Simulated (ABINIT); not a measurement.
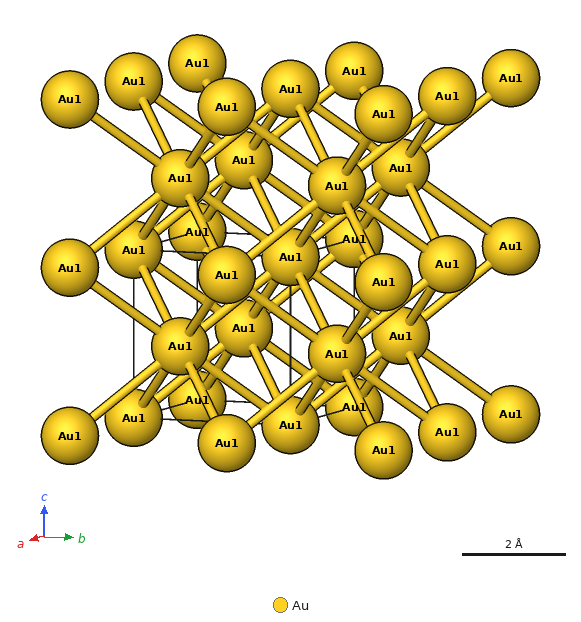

**Figure 1.** The structure as given in the input (ball-and-stick view of the cell 2 times as large as that of the calculation, set on its symmetry axes, repeated 2 × 2 × 2, seen slightly off an axis; atoms are numbered from 1 in the order of the input). An atom can appear more than once, as a periodic image. Near neighbours in the periodic cell (some may lie outside the picture): Au has 8 Au at 2.87 Å.

Electronic-structure run, with input and output: Au (part 1 of 4)

- system: Au (1 atom in the cell)
- method: Kohn-Sham DFT of a periodic cell, SCAN, JTH PAW PBE v2.0, no spin polarisation (ABINIT 10.8.3)

The structure derives from a Materials Project entry.

## The input
```
# Datasets: ground state, then fixed potential
ndtset 2

# Pseudopotentials
pp_dirpath "./"
pseudos "Au.GGA_PBE-JTH.xml"

# Structure
acell 3*1.0
rprim
    -3.1317845248     3.1317845248     3.1317845248
     3.1317845248    -3.1317845248     3.1317845248
     3.1317845248     3.1317845248    -3.1317845248
ntypat 1
znucl 79
natom 1
typat 1
xred
     0.0000000000     0.0000000000     0.0000000000

# Plane-wave basis
ecut 24.0
pawecutdg 46.0

# Exchange and correlation
ixc -263267
usekden 1
pawxcdev 0

# Bands and occupations
occopt 3
tsmear 0.05 eV

# SCF cycle
nstep 100

# Output
iomode 3
prtwf 0
prteig 0
prtebands 0
enunit 1
prtden1 1
prtkden1 1
prtvha1 1
prtvclmb1 1
prtpot1 1

# Dataset 1
kptopt1 1
ngkpt1 11 11 11
nshiftk1 1
shiftk1 0.0 0.0 0.0
nband1 10
tolvrs1 1.0e-7

# Dataset 2: bands along G-H-N-G-P-H
iscf2 -2
getden2 1
getkden2 1
nband2 16
nbdbuf2 4
tolwfr2 1.0e-11
kptopt2 -5
ndivsm2 8
prteig2 1
kptbounds2
     0.0000000000     0.0000000000     0.0000000000
     0.5000000000    -0.5000000000     0.5000000000
     0.0000000000     0.0000000000     0.5000000000
     0.0000000000     0.0000000000     0.0000000000
     0.2500000000     0.2500000000     0.2500000000
     0.5000000000    -0.5000000000     0.5000000000
```

Run on 1 thread of Arm Neoverse V1, 24 GiB of memory available, shared host.

Launched with:
```bash
abinit run.abi > log 2>&1
```

## Output
```
.Version 10.8.3 of ABINIT
 DATASET    1 : space group Im -3 m (#229); Bravais cI (body-center cubic)
================================================================================
 Values of the parameters that define the memory need for DATASET  1.
     intxc =       0    ionmov =       0      iscf =      17    lmnmax =      18
     lnmax =       6     mgfft =      24  mpssoang =       3    mqgrid =    3001
     natom =       1  nloc_mem =       2    nspden =       1   nspinor =       1
    nsppol =       1      nsym =      48    n1xccc =       1    ntypat =       1
    occopt =       3   xclevel =       2
       mpw =         703          nfft =       13824          nkpt =          56
 PAW method is used; the additional fine FFT grid is defined by:
   mgfftf=        36    nfftf =     46656
================================================================================
================================================================================

 DATASET    2 : space group Im -3 m (#229); Bravais cI (body-center cubic)
================================================================================
 Values of the parameters that define the memory need for DATASET  2.
     intxc =       0    ionmov =       0      iscf =      -2    lmnmax =      18
     lnmax =       6     mgfft =      24  mpssoang =       3    mqgrid =    3001
     natom =       1  nloc_mem =       2    nspden =       1   nspinor =       1
    nsppol =       1      nsym =      48    n1xccc =       1    ntypat =       1
    occopt =       3   xclevel =       2
       mpw =         712          nfft =       13824          nkpt =          48
 PAW method is used; the additional fine FFT grid is defined by:
   mgfftf=        36    nfftf =     46656
================================================================================
================================================================================

--------------------------------------------------------------------------------
------------- Echo of variables that govern the present computation ------------
--------------------------------------------------------------------------------
 -outvars: echo values of preprocessed input variables --------
            acell      1.0000000000E+00  1.0000000000E+00  1.0000000000E+00 Bohr
              amu      1.96966540E+02
             ecut      2.40000000E+01 Hartree
           enunit           1
           getden1          0
           getden2          1
          getkden1          0
          getkden2          1
             iscf1         17
             iscf2         -2
                       outvar_i_n : Printing only first  50 k-points.
              ixc     -263267
           jdtset        1    2
                       outvar_i_n : Printing only first  50 k-points.
           kptopt1          1
           kptopt2         -5
         kptrlatt       11    0    0      0   11    0      0    0   11
          kptrlen1     5.96685091E+01
          kptrlen2     3.00000000E+01
            natom           1
            nband1         10
            nband2         16
           nbdbuf1          0
           nbdbuf2          4
           ndtset           2
           ndivsm1          0
           ndivsm2          8
            ngfft          24      24      24
          ngfftdg          36      36      36
             nkpt1         56
             nkpt2         48
            nstep         100
             nsym          48
           ntypat           1
                       prtocc : prtvol=0, do not print more k-points.
           occopt           3
        pawecutdg      4.60000000E+01 Hartree
         pawxcdev           0
        prtebands           0
           prteig1          0
           prteig2          1
          prtkden           1
           prtpot1          1
           prtpot2          0
         prtvclmb1          1
         prtvclmb2          0
           prtvha1          1
           prtvha2          0
            prtwf           0
            rprim     -3.1317845248E+00  3.1317845248E+00  3.1317845248E+00
                       3.1317845248E+00 -3.1317845248E+00  3.1317845248E+00
                       3.1317845248E+00  3.1317845248E+00 -3.1317845248E+00
           shiftk1     0.00000000E+00  0.00000000E+00  0.00000000E+00
           shiftk2     5.00000000E-01  5.00000000E-01  5.00000000E-01
          spgroup         229
           tolvrs1     1.00000000E-07
           tolvrs2     0.00000000E+00
           tolwfr1     0.00000000E+00
           tolwfr2     1.00000000E-11
           tsmear      1.83746611E-03 Hartree
            typat      1
          usekden           1
           useylm           1
                       outvars : Printing only first  50 k-points.
            znucl       79.00000

================================================================================

 chkinp: Checking input parameters for consistency, jdtset=   1.

 chkinp: Checking input parameters for consistency, jdtset=   2.

================================================================================
== DATASET  1 ==================================================================

--- !DatasetInfo
iteration_state: {dtset: 1, }
dimensions: {natom: 1, nkpt: 56, mband: 10, nsppol: 1, nspinor: 1, nspden: 1, mpw: 703, }
cutoff_energies: {ecut:  24.0, pawecutdg:  46.0, }
electrons: {nelect:   1.10000000E+01, charge:   0.00000000E+00, occopt:   3.00000000E+00, tsmear:   1.83746611E-03, }
meta: {optdriver: 0, ionmov: 0, optcell: 0, iscf: 17, paral_kgb: 0, }
...

 Real(R)+Recip(G) space primitive vectors, cartesian coordinates (Bohr,Bohr^-1):
 R(1)= -3.1317845  3.1317845  3.1317845  G(1)=  0.0000000  0.1596534  0.1596534
 R(2)=  3.1317845 -3.1317845  3.1317845  G(2)=  0.1596534  0.0000000  0.1596534
 R(3)=  3.1317845  3.1317845 -3.1317845  G(3)=  0.1596534  0.1596534  0.0000000
 Unit cell volume ucvol=  1.2286710E+02 bohr^3
 Angles (23,13,12)=  1.09471221E+02  1.09471221E+02  1.09471221E+02 degrees

 Coarse grid specifications (used for wave-functions):

 getcut: wavevector=  0.0000  0.0000  0.0000  ngfft=  24  24  24
         ecut(hartree)=     24.000   => boxcut(ratio)=   2.00626

 Fine grid specifications (used for densities):

 getcut: wavevector=  0.0000  0.0000  0.0000  ngfft=  36  36  36
         ecut(hartree)=     46.000   => boxcut(ratio)=   2.17373

--- Pseudopotential description ------------------------------------------------
- pspini: atom type   1  psp file is ./Au.GGA_PBE-JTH.xml
 Pseudopotential format is: paw10
 basis_size (lnmax)=  6 (lmn_size= 18), orbitals=   0   0   1   1   2   2
 Spheres core radius: rc_sph= 2.50869560
 Shapefunction is SIN type: shapef(r)=[sin(pi*r/rshp)/(pi*r/rshp)]**2
 Radius for shape functions =  2.26305713
 Compensation charge density is not taken into account in XC energy/potential

   3.87212569E+02                                ecore*ucvol(ha*bohr**3)
--------------------------------------------------------------------------------

================================================================================

--- !BeginCycle
iteration_state: {dtset: 1, }
solver: {iscf: 17, nstep: 100, nline: 4, wfoptalg: 10, }
tolerances: {tolvrs: 1.00E-07, }
...

     iter   Etot(hartree)      deltaE(h)  residm     nres2
 ETOT  1   14.111075847324     1.411E+01 7.003E-01 1.766E+01
 ETOT  2   14.010894889010    -1.002E-01 1.616E-01 1.716E+01
 ETOT  3   14.079616851097     6.872E-02 2.791E-02 3.670E+00
 ETOT  4   14.067005160578    -1.261E-02 1.521E-02 4.213E+00
 ETOT  5   13.882999507651    -1.840E-01 4.448E-02 8.110E+01
 ETOT  6   14.133684199883     2.507E-01 5.750E-02 3.009E+00
 ETOT  7   14.068791854479    -6.489E-02 1.394E-02 4.551E-01
 ETOT  8   14.066070434523    -2.721E-03 8.458E-03 2.609E-01
 ETOT  9   14.066326024613     2.556E-04 2.657E-03 2.332E-01
 ETOT 10   14.065419214638    -9.068E-04 3.210E-03 3.163E-01
 ETOT 11   14.065751356965     3.321E-04 2.744E-03 9.979E-02
 ETOT 12   14.065654647688    -9.671E-05 2.312E-03 7.058E-02
 ETOT 13   14.065565248197    -8.940E-05 2.210E-03 1.664E-02
 ETOT 14   14.065493331053    -7.192E-05 1.736E-03 7.771E-03
 ETOT 15   14.065444157062    -4.917E-05 9.188E-04 1.867E-02
 ETOT 16   14.065445890864     1.734E-06 1.519E-03 1.328E-03
 ETOT 17   14.065451768043     5.877E-06 7.732E-04 1.828E-03
 ETOT 18   14.065486975330     3.521E-05 1.280E-03 7.906E-03
 ETOT 19   14.065459010851    -2.796E-05 6.343E-04 3.131E-03
 ETOT 20   14.065452716934    -6.294E-06 9.478E-04 2.822E-03
 ETOT 21   14.065443230890    -9.486E-06 4.545E-04 1.381E-04
 ETOT 22   14.065441978272    -1.253E-06 6.633E-04 8.578E-06
 ETOT 23   14.065441939760    -3.851E-08 3.301E-04 1.311E-07
 ETOT 24   14.065441939852     9.225E-11 4.733E-04 6.836E-09

 At SCF step   24       nres2   =  6.84E-09 < tolvrs=  1.00E-07 =>converged.

Result for kinetic energy density :

--------------------------------------------------------------------------------
 Total kinetic energy density [Ha/Bohr^3]
)     Maximum=    3.9458E-01  at reduced coord.    0.8333    0.9722    0.9722
)     Minimum=    1.4598E-03  at reduced coord.    0.0000    0.0000    0.0000
   Integrated=    9.1637E+00
--------------------------------------------------------------------------------

 Cartesian components of stress tensor (hartree/bohr^3)
  sigma(1 1)=  2.42973710E-04  sigma(3 2)=  0.00000000E+00
  sigma(2 2)=  2.42973710E-04  sigma(3 1)=  0.00000000E+00
  sigma(3 3)=  2.42973710E-04  sigma(2 1)=  0.00000000E+00

--- !ResultsGS
iteration_state: {dtset: 1, }
comment   : Summary of ground state results
lattice_vectors:
- [ -3.1317845,   3.1317845,   3.1317845, ]
- [  3.1317845,  -3.1317845,   3.1317845, ]
- [  3.1317845,   3.1317845,  -3.1317845, ]
lattice_lengths: [   5.42441,    5.42441,    5.42441, ]
lattice_angles: [109.471, 109.471, 109.471, ] # degrees, (23, 13, 12)
lattice_volume:   1.2286710E+02
convergence: {deltae:  9.225E-11, res2:  6.836E-09, residm:  4.733E-04, diffor: null, }
etotal    :   1.40654419E+01
entropy   :   0.00000000E+00
fermie    :   2.34565371E-01
cartesian_stress_tensor: # hartree/bohr^3
- [  2.42973710E-04,   0.00000000E+00,   0.00000000E+00, ]
- [  0.00000000E+00,   2.42973710E-04,   0.00000000E+00, ]
- [  0.00000000E+00,   0.00000000E+00,   2.42973710E-04, ]
pressure_GPa:  -7.1485E+00
xred      :
- [  0.0000E+00,   0.0000E+00,   0.0000E+00, Au]
cartesian_forces: # hartree/bohr
- [ -0.00000000E+00,  -0.00000000E+00,  -0.00000000E+00, ]
force_length_stats: {min:   0.00000000E+00, max:   0.00000000E+00, mean:   0.00000000E+00, }
...

 Integrated electronic density in atomic spheres:
 ------------------------------------------------
 Atom  Sphere_radius  Integrated_density
    1        2.50870          9.45535372

================================================================================

 ----iterations are completed or convergence reached----

 Mean square residual over all n,k,spin=   25.287E-07; max=  47.331E-05
 reduced coordinates (array xred) for    1 atoms
       0.000000000000      0.000000000000      0.000000000000
 rms dE/dt=  0.0000E+00; max dE/dt=  0.0000E+00; dE/dt below (all hartree)
    1       0.000000000000      0.000000000000      0.000000000000

 cartesian coordinates (angstrom) at end:
    1      0.00000000000000     0.00000000000000     0.00000000000000

 cartesian forces (hartree/bohr) at end:
    1     -0.00000000000000    -0.00000000000000    -0.00000000000000
 frms,max,avg= 0.0000000E+00 0.0000000E+00   0.000E+00  0.000E+00  0.000E+00 h/b

 cartesian forces (eV/Angstrom) at end:
    1     -0.00000000000000    -0.00000000000000    -0.00000000000000
 frms,max,avg= 0.0000000E+00 0.0000000E+00   0.000E+00  0.000E+00  0.000E+00 e/A
 length scales=  1.000000000000  1.000000000000  1.000000000000 bohr
              =  0.529177210544  0.529177210544  0.529177210544 angstroms
 Fermi (or HOMO) energy (eV) =   6.38285   Average Vxc (eV)= -12.14129
 Eigenvalues (   eV  ) for nkpt=  56  k points:
 kpt#   1, nband= 10, wtk=  0.00075, kpt=  0.0000  0.0000  0.0000 (reduced coord)
  -2.97695    1.85773    1.85773    1.85773    3.58450    3.58450   24.60709   24.60709
  24.60709   30.21297
 prteigrs : prtvol=0 or 1, do not print more k-points.

--- !EnergyTerms
iteration_state     : {dtset: 1, }
comment             : Components of total free energy in Hartree
kinetic             :  9.16370057134739E+00
hartree             :  3.96903292118579E+00
xc                  : -2.77201272207234E+00
Ewald energy        : -3.51514642772864E+01
psp_core            :  3.15147476455682E+00
local_psp           : -1.47074240227086E+01
PAW spherical_terms :  5.04123437561274E+01
internal            :  1.40656509911501E+01
'-kT*entropy'       : -1.96047258830576E-04
total_energy        :  1.40654549438913E+01
total_energy_eV     :  3.82740527203668E+02
...

--- !EnergyTermsDC
iteration_state     : {dtset: 1, }
comment             : '"Double-counting" decomposition of free energy'
band_energy         :  9.79715895072184E-01
Ewald energy        : -3.51514642772864E+01
psp_core            :  3.15147476455682E+00
xc_dc               : -3.22291262420662E+00
PAW spherical_terms :  4.83088242289748E+01
internal            :  1.40656379871108E+01
'-kT*entropy'       : -1.96047258830576E-04
total_energy_dc     :  1.40654419398519E+01
total_energy_dc_eV  :  3.82740173345731E+02
...

--- !EnergyTermsWithPAWCore
iteration_state     : {dtset: 1, }
comment             : 'Components of total free energy, including PAW core contributions'
Total energy        : -1.90133578061406E+04
Total energy DC     : -1.90133578191446E+04
Total energy (eV)   : -5.17379823095929E+05
Total energy DC (eV): -5.17379823449787E+05
...

 Cartesian components of stress tensor (hartree/bohr^3)
  sigma(1 1)=  2.42973710E-04  sigma(3 2)=  0.00000000E+00
  sigma(2 2)=  2.42973710E-04  sigma(3 1)=  0.00000000E+00
  sigma(3 3)=  2.42973710E-04  sigma(2 1)=  0.00000000E+00

-Cartesian components of stress tensor (GPa)         [Pressure= -7.1485E+00 GPa]
- sigma(1 1)=  7.14853334E+00  sigma(3 2)=  0.00000000E+00
- sigma(2 2)=  7.14853334E+00  sigma(3 1)=  0.00000000E+00
- sigma(3 3)=  7.14853334E+00  sigma(2 1)=  0.00000000E+00

================================================================================
== DATASET  2 ==================================================================

--- !DatasetInfo
iteration_state: {dtset: 2, }
dimensions: {natom: 1, nkpt: 48, mband: 16, nsppol: 1, nspinor: 1, nspden: 1, mpw: 712, }
cutoff_energies: {ecut:  24.0, pawecutdg:  46.0, }
electrons: {nelect:   1.10000000E+01, charge:   0.00000000E+00, occopt:   3.00000000E+00, tsmear:   1.83746611E-03, }
meta: {optdriver: 0, ionmov: 0, optcell: 0, iscf: -2, paral_kgb: 0, }
...

 mkfilename : getden/=0, take file _DEN from output of DATASET   1.

 mkfilename : getkden/=0, take file _KDEN from output of DATASET   1.

 Real(R)+Recip(G) space primitive vectors, cartesian coordinates (Bohr,Bohr^-1):
 R(1)= -3.1317845  3.1317845  3.1317845  G(1)=  0.0000000  0.1596534  0.1596534
 R(2)=  3.1317845 -3.1317845  3.1317845  G(2)=  0.1596534  0.0000000  0.1596534
 R(3)=  3.1317845  3.1317845 -3.1317845  G(3)=  0.1596534  0.1596534  0.0000000
 Unit cell volume ucvol=  1.2286710E+02 bohr^3
 Angles (23,13,12)=  1.09471221E+02  1.09471221E+02  1.09471221E+02 degrees

 Coarse grid specifications (used for wave-functions):

 getcut: wavevector=  0.0000  0.0000  0.0000  ngfft=  24  24  24
         ecut(hartree)=     24.000   => boxcut(ratio)=   2.00626

 Fine grid specifications (used for densities):

 getcut: wavevector=  0.0000  0.0000  0.0000  ngfft=  36  36  36
         ecut(hartree)=     46.000   => boxcut(ratio)=   2.17373
```

Timing: the SCAN band structure behind this needed 2.1 min of wall time on one thread of Arm Neoverse V1. The machine was shared, so the time is rough.
